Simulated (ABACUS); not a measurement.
**Single-point calculation of MoS₂ (part 2 of 2)**

The same run, continued: MoS₂ (P1, 3 atoms in the cell); Kohn-Sham DFT of a periodic cell, PBE, PseudoDojo NC SR 0.4.1 PBE standard, no spin polarisation (ABACUS 3.10.1); cutoff 1102.06 eV, 10×10×10 k-mesh, fermi-dirac of 0.05 eV. The structure derives from an entry of the Crystallography Open Database. It belongs to a series of runs on one base structure; here: atoms moved at random by about 0.05 A.

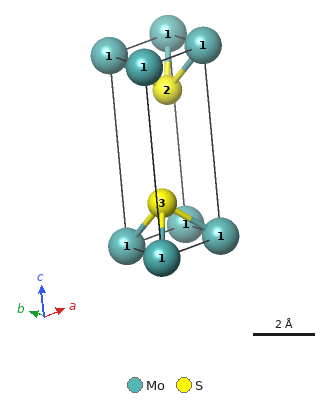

The input geometry (ball-and-stick view of the reduced cell, seen slightly off an axis; atoms are numbered from 1 in the order of the input).

### What the program printed, continued
```
----------------------------------------------------------
 E_KohnSham     -184.8295155997      -2514.7345707363
 E_Harris       -185.4150737592      -2522.7014982153
 E_Fermi        0.8350859005         11.3619265669
----------------------------------------------------------

 PW ALGORITHM --------------- ION=   1  ELEC=   5--------------------------------

 Density error is 0.00047483071217
                          Error Threshold = 1.31048258323e-05
----------------------------------------------------------
     Energy           Rydberg                 eV
----------------------------------------------------------
 E_KohnSham     -184.8302931584      -2514.7451499641
 E_Harris       -184.6153778084      -2511.8210766169
 E_Fermi        0.8320328016         11.3203870252
----------------------------------------------------------

 PW ALGORITHM --------------- ION=   1  ELEC=   6--------------------------------

 Density error is 0.000114843827087
                          Error Threshold = 1.82627196989e-06
----------------------------------------------------------
     Energy           Rydberg                 eV
----------------------------------------------------------
 E_KohnSham     -184.8303252587      -2514.7455867118
 E_Harris       -184.7146026032      -2513.1710992093
 E_Fermi        0.8326471541         11.3287457191
----------------------------------------------------------

 PW ALGORITHM --------------- ION=   1  ELEC=   7--------------------------------

 Density error is 6.16434562962e-06
                          Error Threshold = 4.41707027259e-07
----------------------------------------------------------
     Energy           Rydberg                 eV
----------------------------------------------------------
 E_KohnSham     -184.8303346603      -2514.7457146264
 E_Harris       -184.8013127879      -2514.3508517953
 E_Fermi        0.8330283620         11.3339323193
----------------------------------------------------------

 PW ALGORITHM --------------- ION=   1  ELEC=   8--------------------------------

 Density error is 7.57570035565e-07
                          Error Threshold = 2.37090216524e-08
----------------------------------------------------------
     Energy           Rydberg                 eV
----------------------------------------------------------
 E_KohnSham     -184.8303365330      -2514.7457401062
 E_Harris       -184.8402395805      -2514.8804779802
 E_Fermi        0.8332157172         11.3364814171
----------------------------------------------------------

 PW ALGORITHM --------------- ION=   1  ELEC=   9--------------------------------

 Density error is 3.33442916604e-08
                          Error Threshold = 2.91373090602e-09
----------------------------------------------------------
     Energy           Rydberg                 eV
----------------------------------------------------------
 E_KohnSham     -184.8303366260      -2514.7457413723
 E_Harris       -184.8321172813      -2514.7699684302
 E_Fermi        0.8331834279         11.3360420982
----------------------------------------------------------

 PW ALGORITHM --------------- ION=   1  ELEC=  10--------------------------------

 Density error is 3.34053490463e-09
                          Error Threshold = 1.28247275617e-10
----------------------------------------------------------
     Energy           Rydberg                 eV
----------------------------------------------------------
 E_KohnSham     -184.8303366356      -2514.7457415018
 E_KS(sigma->0) -184.8301097159      -2514.7426541020
 E_Harris       -184.8297014191      -2514.7370989385
 E_band         -11.2346959810       -152.8558806386
 E_one_elec     -87.3967160721       -1189.0933250690
 E_Hartree      54.9330451927        747.4024231120
 E_xc           -33.4369984291       -454.9337026522
 E_Ewald        -118.9292134878      -1618.1149620931
 E_entropy(-TS) -0.0004538392        -0.0061747996
 E_descf        0.0000000000         0.0000000000
 E_exx          0.0000000000         0.0000000000
 E_Fermi        0.8331821222         11.3360243335
----------------------------------------------------------

 charge density convergence is achieved
 final etot is -2514.7457415 eV
 EFERMI = 11.336024333 eV
The vacuum level is 10.221191371 eV

 STATE ENERGY(eV) AND OCCUPATIONS    NSPIN == 1
 1/504 kpoint (Cartesian) = 0.0000 0.0000 0.0000 (1108 pws)
       1       -50.4991     0.00200000
       2       -24.5827     0.00200000
       3       -24.5099     0.00200000
       4       -24.4722     0.00200000
       5       -3.91072     0.00200000
       6       -2.26371     0.00200000
       7        4.22188     0.00200000
       8        6.98962     0.00200000
       9        7.07895     0.00200000
      10        9.48254     0.00200000
      11        10.1021     0.00200000
      12        10.1745     0.00200000
      13        10.3166     0.00200000
      14        11.0568     0.00199251
      15        11.0611     0.00199185
      16        14.5896    1.09750e-31
      17        14.8050    1.47841e-33

 2/504 kpoint (Cartesian) = 0.031536 0.018207 0.0054511 (1108 pws)
       1       -50.4952     0.00400000
       2       -24.5752     0.00400000
       3       -24.5423     0.00400000
       4       -24.4872     0.00400000
       5       -3.74561     0.00400000
       6       -2.23979     0.00400000
       7        4.43332     0.00400000
       8        6.66297     0.00400000
       9        7.14083     0.00400000
      10        9.30819     0.00400000
      11        9.64637     0.00400000
      12        9.71905     0.00400000
      13        10.2316     0.00400000
      14        11.2753     0.00308434
      15        11.5865    2.65396e-05
      16        14.2424    2.27613e-28
      17        14.5954    1.95735e-31

 3/504 kpoint (Cartesian) = 0.063072 0.036414 0.010902 (1095 pws)
       1       -50.4851     0.00400000
       2       -24.6396     0.00400000
       3       -24.5561     0.00400000
       4       -24.5125     0.00400000
       5       -3.28917     0.00400000
       6       -2.16604     0.00400000
       7        4.95957     0.00400000
       8        6.15625     0.00400000
       9        7.27910     0.00400000
      10        7.74383     0.00400000
      11        9.22815     0.00400000
      12        9.57027     0.00400000
      13        9.99946     0.00400000
      14        11.6436    8.50581e-06
      15        12.0858    1.22833e-09
      16        14.0692    7.28226e-27
      17        14.4852    1.77453e-30

 4/504 kpoint (Cartesian) = 0.094607 0.054622 0.016353 (1088 pws)
       1       -50.4726     0.00400000
       2       -24.7612     0.00400000
       3       -24.5510     0.00400000
       4       -24.5216     0.00400000
       5       -2.69845     0.00400000
       6       -2.00125     0.00400000
       7        5.23836     0.00400000
       8        6.02799     0.00400000
       9        6.45014     0.00400000
      10        7.21862     0.00400000
      11        8.80091     0.00400000
      12        9.25018     0.00400000
      13        9.61656     0.00400000
      14        12.2282    7.12509e-11
      15        12.2818    2.43891e-11
      16        14.4926    1.52906e-30
      17        14.7190    1.65295e-32

 5/504 kpoint (Cartesian) = 0.12614 0.072829 0.021804 (1089 pws)
       1       -50.4625     0.00400000
       2       -24.8584     0.00400000
       3       -24.5706     0.00400000
       4       -24.5043     0.00400000
       5       -2.34989     0.00400000
       6       -1.59748     0.00400000
       7        4.69259     0.00400000
       8        5.52688     0.00400000
       9        6.61367     0.00400000
      10        7.02934     0.00400000
      11        8.24094     0.00400000
      12        9.40806     0.00400000
      13        9.56779     0.00400000
      14        12.2843    2.32148e-11
      15        12.9431    4.39846e-17
      16        14.6542    6.03002e-32
      17        15.2683    2.79670e-37

 6/504 kpoint (Cartesian) = 0.15768 0.091036 0.027255 (1089 pws)
       1       -50.4586     0.00200000
       2       -24.8952     0.00200000
       3       -24.5789     0.00200000
       4       -24.4968     0.00200000
       5       -2.27919     0.00200000
       6       -1.32055     0.00200000
       7        4.19663     0.00200000
       8        5.96262     0.00200000
       9        6.03013     0.00200000
      10        6.93974     0.00200000
      11        8.41414     0.00200000
      12        9.35304     0.00200000
      13        9.68735     0.00200000
      14        12.3199    5.69013e-12
      15        13.2441    5.34224e-20
      16        14.7018    1.16593e-32
      17        15.4856    1.81335e-39

[... levels at 498 further k points ...]

------------------------------------------------------------------------------------------
 TOTAL-FORCE (eV/Angstrom)
------------------------------------------------------------------------------------------
                       Mo1        -0.2124789694        -0.0519569390        -0.7900631350
                        S1         0.2280533060        -0.3724063586        -0.7661340728
                        S2        -0.0155743366         0.4243632975         1.5561972078
------------------------------------------------------------------------------------------

----------------------------------------------------------------
 TOTAL-STRESS (KBAR)
----------------------------------------------------------------
        90.5259146834        -4.2517572543       -11.0378905375
        -4.2517572542        56.2452675371        35.5588287009
       -11.0378905375        35.5588287009       120.6909956211
----------------------------------------------------------------
 TOTAL-PRESSURE: 89.154059 KBAR

 --------------------------------------------
 !FINAL_ETOT_IS -2514.7457415017711355 eV
 --------------------------------------------
```

### Standard output
```
ABACUS v3.10.1

               Atomic-orbital Based Ab-initio Computation at UStc

%%%%%%%%%%%%%%%%%%%%%%%%%%%%%%%%%%%%%%%%%%%%%%%%%%%%%%%%%%%%%%%%%%%%%%%%%%%%%%%%%%%%%%%%%%%%%%%%%%%%%%%%%
 Warning: the number of valence electrons in pseudopotential > 6 for Mo: [Kr] 4d5 5s1
 Pseudopotentials with additional electrons can yield (more) accurate outcomes, but may be less efficient.
 If you're confident that your chosen pseudopotential is appropriate, you can safely ignore this warning.
%%%%%%%%%%%%%%%%%%%%%%%%%%%%%%%%%%%%%%%%%%%%%%%%%%%%%%%%%%%%%%%%%%%%%%%%%%%%%%%%%%%%%%%%%%%%%%%%%%%%%%%%%

 UNIFORM GRID DIM        : 72 * 72 * 72
 UNIFORM GRID DIM(BIG)   : 72 * 72 * 72
 ---------------------------------------------------------
 Self-consistent calculations for electrons
 ---------------------------------------------------------
 SPIN    KPOINTS         PROCESSORS  THREADS
 1       504             4           4
 ---------------------------------------------------------
 Use plane wave basis
 ---------------------------------------------------------
 ELEMENT NATOM       XC
 Mo      1
 S       2
 ---------------------------------------------------------
 Initial plane wave basis and FFT box
 ---------------------------------------------------------
 -------------------------------------------
 SELF-CONSISTENT :
 -------------------------------------------
 START CHARGE      : atomic
 ITER       ETOT/eV          EDIFF/eV         DRHO     TIME/s
 DA1     -2.51158971e+03   0.00000000e+00   4.9372e-01  87.62
 DA2     -2.50929341e+03   2.29629672e+00   2.5624e+00  98.18
 DA3     -2.51463987e+03  -5.34645652e+00   8.5616e-02  76.65
 DA4     -2.51473457e+03  -9.47027590e-02   3.4073e-03  69.69
 DA5     -2.51474515e+03  -1.05792278e-02   4.7483e-04  82.84
 DA6     -2.51474559e+03  -4.36747686e-04   1.1484e-04  64.69
 DA7     -2.51474571e+03  -1.27914561e-04   6.1643e-06  69.66
 DA8     -2.51474574e+03  -2.54798030e-05   7.5757e-07  90.59
 DA9     -2.51474574e+03  -1.26612009e-06   3.3344e-08  67.00
 DA10    -2.51474574e+03  -1.29497543e-07   3.3405e-09  94.42
----------------------------------------------------------------
 TOTAL-STRESS (KBAR)
----------------------------------------------------------------
        90.5259146834        -4.2517572543       -11.0378905375
        -4.2517572542        56.2452675371        35.5588287009
       -11.0378905375        35.5588287009       120.6909956211
----------------------------------------------------------------
 TOTAL-PRESSURE: 89.154059 KBAR
```

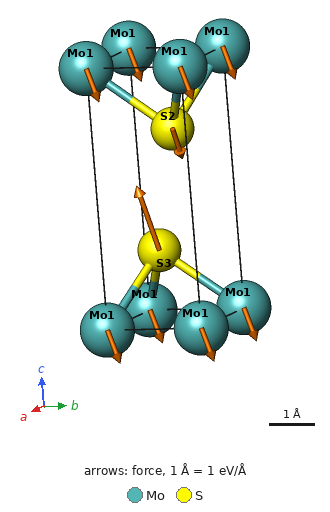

Forces on the atoms as orange arrows (ball-and-stick view of the reduced cell, seen slightly off an axis; atoms are numbered from 1 in the order of the input). The largest act on S3 (1.61 eV/Å); S2 (0.88 eV/Å); Mo1 (0.82 eV/Å). The geometry is not a stationary point of this energy.

This output came from the following input.

### Input
```
INPUT_PARAMETERS
suffix              MoS2
calculation         scf
basis_type          pw
pseudo_dir          ./
symmetry            1
dft_functional      pbe
ecutwfc             81
pseudo_rcut         10
nspin               1
nbands              17
ks_solver           dav
smearing_method     fd
smearing_sigma      0.00367493
scf_thr             1e-08
scf_nmax            100
mixing_type         broyden
mixing_beta         0.7
cal_force           1
cal_stress          1
out_chg             1
out_pot             2
out_elf             1
```

### File STRU
```
ATOMIC_SPECIES
Mo 95.9500 Mo.upf
S 32.0600 S.upf

LATTICE_CONSTANT
1.8897261246

LATTICE_VECTORS
1.5855000000 0.9153888518 6.1149966667
-1.5855000000 0.9153888518 6.1149966667
0.0000000000 -1.8307777036 6.1149966667

ATOMIC_POSITIONS
Direct

Mo
0.0
1
0.0052620000 -0.0115280000 0.0065370000 1 1 1

S
0.0
2
0.2490960000 0.2571700000 0.2399380000 1 1 1
0.7417570000 0.7326440000 0.7698040000 1 1 1
```

### File KPT
```
K_POINTS
0
Gamma
10 10 10 0 0 0
```

Launch command:
```bash
OMP_NUM_THREADS=1 mpirun -np 4 abacus > log
```

### Summary

```json
{"quantity": "outcome", "value": "converged"}
{"quantity": "space group (tolerance 0.01 Å)", "value": "P1 (1)"}
{"quantity": "electrons treated", "value": "26"}
{"quantity": "free energy", "value": "−2514.7457 eV"}
{"quantity": "Fermi energy", "value": "11.336 eV"}
{"quantity": "gap on the k-point mesh", "value": "none (metallic)"}
{"quantity": "pressure", "value": "8.92 GPa"}
{"quantity": "largest force (length of the vector)", "value": "1.613 eV/Å"}
{"quantity": "hardware", "value": "4 threads of Intel Xeon @ 2.50GHz (Skylake/Cascade Lake), 16 GiB of memory available, shared host"}
{"quantity": "wall time", "value": "14 min (CPU time 58 min)"}
{"quantity": "peak memory", "value": "1 GiB"}
```
